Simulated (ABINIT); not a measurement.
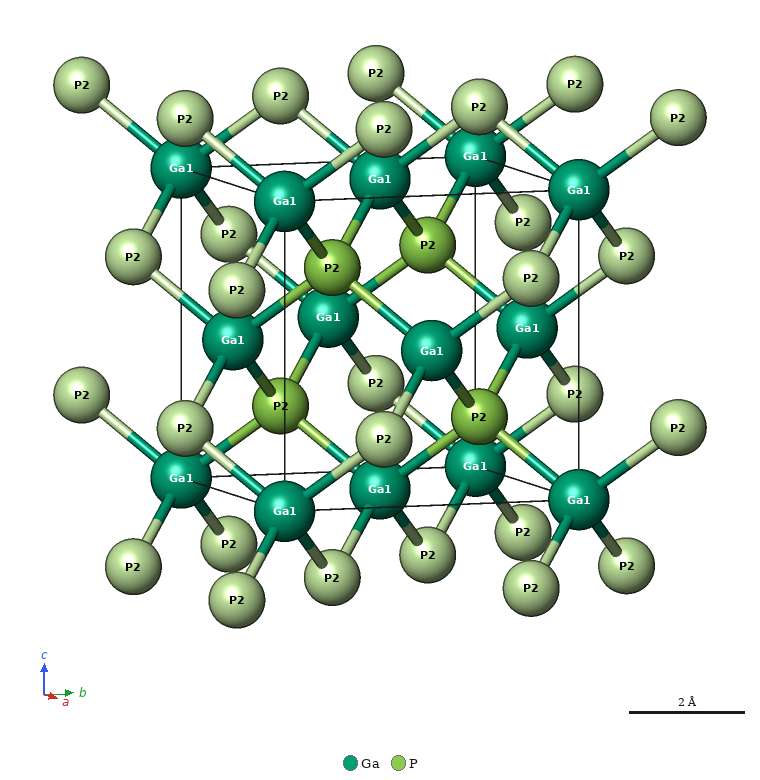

Figure 1. The structure as given in the input (ball-and-stick view of the cell 4 times as large as that of the calculation, set on its symmetry axes, seen slightly off an axis; neighbours outside the cell are drawn fainter; atoms are numbered from 1 in the order of the input). An atom can appear more than once, as a periodic image.

GaP: geometry relaxation (part 1 of 2)

The run: geometry relaxation of GaP (F-43m, 2 atoms in the cell). Method and program: Kohn-Sham DFT of a periodic cell, PBE, JTH PAW PBE v2.0 (ABINIT 10.8.3).

The structure derives from an entry of the Crystallography Open Database. The run did not end well.

**Output**
```
.Version 10.8.3 of ABINIT
 Symmetries : space group F-4 3 m (#216); Bravais cF (face-center cubic)
================================================================================
 Values of the parameters that define the memory need of the present run
     intxc =       0    ionmov =      22      iscf =      17    lmnmax =      18
     lnmax =       6     mgfft =      32  mpssoang =       3    mqgrid =    3001
     natom =       2  nloc_mem =       2    nspden =       1   nspinor =       1
    nsppol =       1      nsym =      24    n1xccc =       1    ntypat =       2
    occopt =       3   xclevel =       2
       mpw =        1480          nfft =       32768          nkpt =          29
 PAW method is used; the additional fine FFT grid is defined by:
   mgfftf=        48    nfftf =    110592
================================================================================
================================================================================

--------------------------------------------------------------------------------
------------- Echo of variables that govern the present computation ------------
--------------------------------------------------------------------------------
 -outvars: echo values of preprocessed input variables --------
            acell      1.0000000000E+00  1.0000000000E+00  1.0000000000E+00 Bohr
              amu      6.97230000E+01  3.09737620E+01
          chkprim           0
      chksymtnons           0
          dilatmx      1.08000000E+00
             ecut      2.00000000E+01 Hartree
           ecutsm      5.00000000E-01 Hartree
           ionmov          22
              ixc          11
         kptrlatt        8    0    0      0    8    0      0    0    8
          kptrlen      5.82653286E+01
            natom           2
            nband          13
            ngfft          32      32      32
          ngfftdg          48      48      48
             nkpt          29
            nstep         100
             nsym          24
            ntime          60
           ntypat           2
           occopt           3
          optcell           2
        pawecutdg      4.00000000E+01 Hartree
         pawxcdev           0
           prtden           0
        prtebands           0
           prteig           0
            prtwf           0
            rprim      0.0000000000E+00  5.1499761211E+00  5.1499761211E+00
                       5.1499761211E+00  0.0000000000E+00  5.1499761211E+00
                       5.1499761211E+00  5.1499761211E+00  0.0000000000E+00
          spgroup         216
        strtarget     -1.01967900E-03 -1.01967900E-03 -1.01967900E-03
                       0.00000000E+00  0.00000000E+00  0.00000000E+00
           tolmxf      1.00000000E-04
           tolsym      1.00000000E-06
           tolvrs      1.00000000E-09
           tsmear      1.83746611E-03 Hartree
            typat      1  2
           useylm           1
           xangst      0.0000000000E+00  0.0000000000E+00  0.0000000000E+00
                       4.0878749972E+00  4.0878749972E+00  4.0878749972E+00
            xcart      0.0000000000E+00  0.0000000000E+00  0.0000000000E+00
                       7.7249641816E+00  7.7249641816E+00  7.7249641816E+00
             xred      0.0000000000E+00  0.0000000000E+00  0.0000000000E+00
                       7.5000000000E-01  7.5000000000E-01  7.5000000000E-01
            znucl       31.00000   15.00000

================================================================================

 chkinp: Checking input parameters for consistency.

================================================================================
== DATASET  1 ==================================================================

--- !DatasetInfo
iteration_state: {dtset: 1, }
dimensions: {natom: 2, nkpt: 29, mband: 13, nsppol: 1, nspinor: 1, nspden: 1, mpw: 1480, }
cutoff_energies: {ecut:  20.0, pawecutdg:  40.0, }
electrons: {nelect:   1.80000000E+01, charge:   0.00000000E+00, occopt:   3.00000000E+00, tsmear:   1.83746611E-03, }
meta: {optdriver: 0, ionmov: 22, optcell: 2, iscf: 17, paral_kgb: 0, }
...

 Exchange-correlation functional for the present dataset will be:
  GGA: Perdew-Burke-Ernzerhof functional - ixc=11
  J.P.Perdew, K.Burke, M.Ernzerhof, PRL 77, 3865 (1996)

 Real(R)+Recip(G) space primitive vectors, cartesian coordinates (Bohr,Bohr^-1):
 R(1)=  0.0000000  5.1499761  5.1499761  G(1)= -0.0970878  0.0970878  0.0970878
 R(2)=  5.1499761  0.0000000  5.1499761  G(2)=  0.0970878 -0.0970878  0.0970878
 R(3)=  5.1499761  5.1499761  0.0000000  G(3)=  0.0970878  0.0970878 -0.0970878
 Unit cell volume ucvol=  2.7317795E+02 bohr^3
 Angles (23,13,12)=  6.00000000E+01  6.00000000E+01  6.00000000E+01 degrees

 Coarse grid specifications (used for wave-functions):

 getcut: wavevector=  0.0000  0.0000  0.0000  ngfft=  32  32  32
         ecut(hartree)=     23.328   => boxcut(ratio)=   2.02081

 Fine grid specifications (used for densities):

 getcut: wavevector=  0.0000  0.0000  0.0000  ngfft=  48  48  48
         ecut(hartree)=     46.656   => boxcut(ratio)=   2.14339

--- Pseudopotential description ------------------------------------------------
- pspini: atom type   1  psp file is ./Ga.GGA_PBE-JTH.xml
 Pseudopotential format is: paw10
 basis_size (lnmax)=  6 (lmn_size= 18), orbitals=   0   0   1   1   2   2
 Spheres core radius: rc_sph= 2.10359248
 Shapefunction is BESSEL type: shapef(r,l)=aa(1,l)*jl(q(1,l)*r)+aa(2,l)*jl(q(2,l)*r)
 Radius for shape functions =  1.80829011
 Compensation charge density is not taken into account in XC energy/potential

- pspini: atom type   2  psp file is ./P.GGA_PBE-JTH.xml
 Pseudopotential format is: paw10
 basis_size (lnmax)=  4 (lmn_size=  8), orbitals=   0   0   1   1
 Spheres core radius: rc_sph= 1.60765221
 Shapefunction is SIN type: shapef(r)=[sin(pi*r/rshp)/(pi*r/rshp)]**2
 Radius for shape functions =  1.60765221
 Compensation charge density is not taken into account in XC energy/potential

   4.33120550E+02                                ecore*ucvol(ha*bohr**3)
--------------------------------------------------------------------------------

================================================================================

=== [ionmov=22] Limited-memory Broyden-Fletcher-Goldfarb-Shanno method
================================================================================

--- Iteration: ( 1/60) Internal Cycle: (1/1)
--------------------------------------------------------------------------------

---SELF-CONSISTENT-FIELD CONVERGENCE--------------------------------------------

--- !BeginCycle
iteration_state: {dtset: 1, itime: 1, icycle: 1, }
solver: {iscf: 17, nstep: 100, nline: 4, wfoptalg: 10, }
tolerances: {tolvrs: 1.00E-09, }
...

     iter   Etot(hartree)      deltaE(h)  residm     nres2
 ETOT  1  -85.716871764093    -8.572E+01 2.594E-01 4.805E+00
 ETOT  2  -85.774727159220    -5.786E-02 6.573E-03 5.551E-01
 ETOT  3  -85.774470095699     2.571E-04 1.173E-03 5.858E-02
 ETOT  4  -85.774535303054    -6.521E-05 8.742E-04 7.821E-03
 ETOT  5  -85.774548789467    -1.349E-05 1.534E-04 1.622E-03
 ETOT  6  -85.774571435475    -2.265E-05 1.076E-04 3.919E-05
 ETOT  7  -85.774571566599    -1.311E-07 1.600E-05 4.433E-06
 ETOT  8  -85.774571644475    -7.788E-08 1.104E-05 1.794E-07
 ETOT  9  -85.774571646181    -1.706E-09 1.594E-06 1.518E-08
 ETOT 10  -85.774571646277    -9.531E-11 1.136E-06 1.597E-09
 ETOT 11  -85.774571646296    -1.891E-11 1.617E-07 2.177E-10

 At SCF step   11       nres2   =  2.18E-10 < tolvrs=  1.00E-09 =>converged.

 Cartesian components of stress tensor (hartree/bohr^3)
  sigma(1 1)= -8.81034755E-05  sigma(3 2)=  0.00000000E+00
  sigma(2 2)= -8.81034755E-05  sigma(3 1)=  0.00000000E+00
  sigma(3 3)= -8.81034755E-05  sigma(2 1)=  0.00000000E+00

--- !ResultsGS
iteration_state: {dtset: 1, itime: 1, icycle: 1, }
comment   : Summary of ground state results
lattice_vectors:
- [  0.0000000,   5.1499761,   5.1499761, ]
- [  5.1499761,   0.0000000,   5.1499761, ]
- [  5.1499761,   5.1499761,   0.0000000, ]
lattice_lengths: [   7.28317,    7.28317,    7.28317, ]
lattice_angles: [ 60.000,  60.000,  60.000, ] # degrees, (23, 13, 12)
lattice_volume:   2.7317795E+02
convergence: {deltae: -1.891E-11, res2:  2.177E-10, residm:  1.617E-07, diffor: null, }
etotal    :  -8.57745716E+01
entropy   :   0.00000000E+00
fermie    :   2.17711711E-01
cartesian_stress_tensor: # hartree/bohr^3
- [ -8.81034755E-05,   0.00000000E+00,   0.00000000E+00, ]
- [  0.00000000E+00,  -8.81034755E-05,   0.00000000E+00, ]
- [  0.00000000E+00,   0.00000000E+00,  -8.81034755E-05, ]
pressure_GPa:   2.5921E+00
xred      :
- [  0.0000E+00,   0.0000E+00,   0.0000E+00, Ga]
- [  7.5000E-01,   7.5000E-01,   7.5000E-01,  P]
cartesian_forces: # hartree/bohr
- [ -0.00000000E+00,  -0.00000000E+00,  -0.00000000E+00, ]
- [ -0.00000000E+00,  -0.00000000E+00,  -0.00000000E+00, ]
force_length_stats: {min:   0.00000000E+00, max:   0.00000000E+00, mean:   0.00000000E+00, }
...

 Integrated electronic density in atomic spheres:
 ------------------------------------------------
 Atom  Sphere_radius  Integrated_density
    1        2.10359         11.07738341
    2        1.60765          1.57376184

---OUTPUT-----------------------------------------------------------------------

 Cartesian coordinates (xcart) [bohr]
  0.00000000000000E+00  0.00000000000000E+00  0.00000000000000E+00
  7.72496418165000E+00  7.72496418165000E+00  7.72496418165000E+00
 Reduced coordinates (xred)
  0.00000000000000E+00  0.00000000000000E+00  0.00000000000000E+00
  7.50000000000000E-01  7.50000000000000E-01  7.50000000000000E-01
 Cartesian forces (fcart) [Ha/bohr]; max,rms= 0.00000E+00 0.00000E+00 (free atoms)
 -0.00000000000000E+00 -0.00000000000000E+00 -0.00000000000000E+00
 -0.00000000000000E+00 -0.00000000000000E+00 -0.00000000000000E+00
 Gradient of E wrt nuclear positions in reduced coordinates (gred)
  0.00000000000000E+00  0.00000000000000E+00  0.00000000000000E+00
  0.00000000000000E+00  0.00000000000000E+00  0.00000000000000E+00
 Scale of Primitive Cell (acell) [bohr]
  1.00000000000000E+00  1.00000000000000E+00  1.00000000000000E+00
 Real space primitive translations (rprimd) [bohr]
  0.00000000000000E+00  5.14997612110000E+00  5.14997612110000E+00
  5.14997612110000E+00  0.00000000000000E+00  5.14997612110000E+00
  5.14997612110000E+00  5.14997612110000E+00  0.00000000000000E+00
 Unitary Cell Volume (ucvol) [Bohr^3]=  2.73177950048868E+02
 Angles (23,13,12)= [degrees]
  6.00000000000000E+01  6.00000000000000E+01  6.00000000000000E+01
 Lengths [Bohr]
  7.28316607635720E+00  7.28316607635720E+00  7.28316607635720E+00
 Stress tensor in cartesian coordinates (strten) [Ha/bohr^3]
 -8.81034754718693E-05  0.00000000000000E+00  0.00000000000000E+00
  0.00000000000000E+00 -8.81034754718710E-05  0.00000000000000E+00
  0.00000000000000E+00  0.00000000000000E+00 -8.81034754718702E-05
 Total energy (etotal) [Ha]= -8.57745716462955E+01

--- Iteration: ( 2/60) Internal Cycle: (1/1)
--------------------------------------------------------------------------------
```

Launch command: `abinit run.abi > log 2>&1`.
